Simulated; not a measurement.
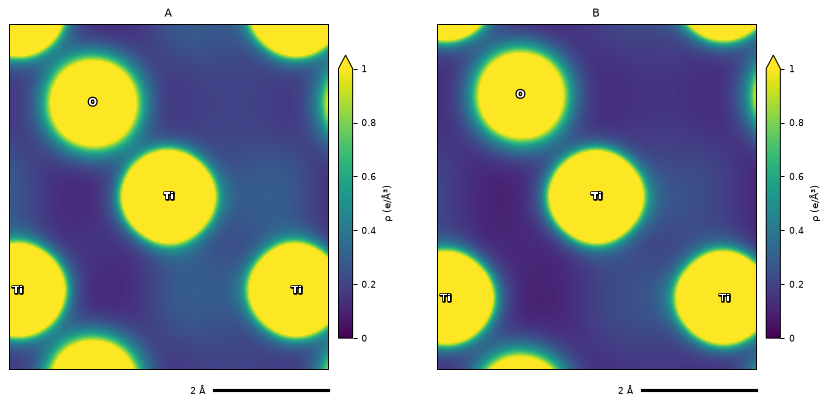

Ti2O. The valence charge density (pseudo) of two cells that differ in size and shape, on the (110) plane of each (indices in the axes of the calculation cell), at one length scale and on one colour scale; one has 11.5 and the other 13.5 Å³ an atom.

Space group P-3m1; computed without spin polarisation.

The calculation used an electronic-structure code, DFT r2SCAN+U, scalar-relativistic, plane waves, PAW.

In a PAW calculation such maps are meaningful between the atoms, not at the nuclei.

The larger cell:

```xyz
3
Lattice="3.0876 0.0000 0.0000 -1.5438 2.6739 0.0000 0.0000 0.0000 4.8887" Properties=species:S:1:pos:R:3 pbc="T T T"
Ti    1.5438    0.8913    1.3237
Ti    0.0000    1.7826    3.5651
O     0.0000    0.0000    0.0000
```

The smaller cell: a = 2.850 Å, b = 2.850 Å, c = 4.889 Å, α = 90.00°, β = 90.00°, γ = 120.00°.

Question: Which is the denser cell? Describe the effect of the change.

Answer: Panel A is the smaller cell, by 15 % in volume. From the larger cell to the smaller, Ti–Ti goes from 2.86 to 2.78 Å, and the density at its midpoint from 0.22 to 0.24 e/Å³; Ti–O goes from 2.22 to 2.11 Å, and the density at its midpoint from 0.35 to 0.44 e/Å³; the pressure goes from −12 to 18 GPa.

Run times: of two timed runs behind this (r2SCAN+U single point; inputs of 3 atoms), the shorter needed 13 s of wall time and the longer 15 s, on 2 threads of Intel Xeon 6975P-C (Granite Rapids). Launch command: `dft run input.yaml --threads 2 --pin off --max-ram 5120MiB --backend cpu --events-out ev --progress --plain --runs-dir out`. The hosts were shared with other jobs. The program was a development build.
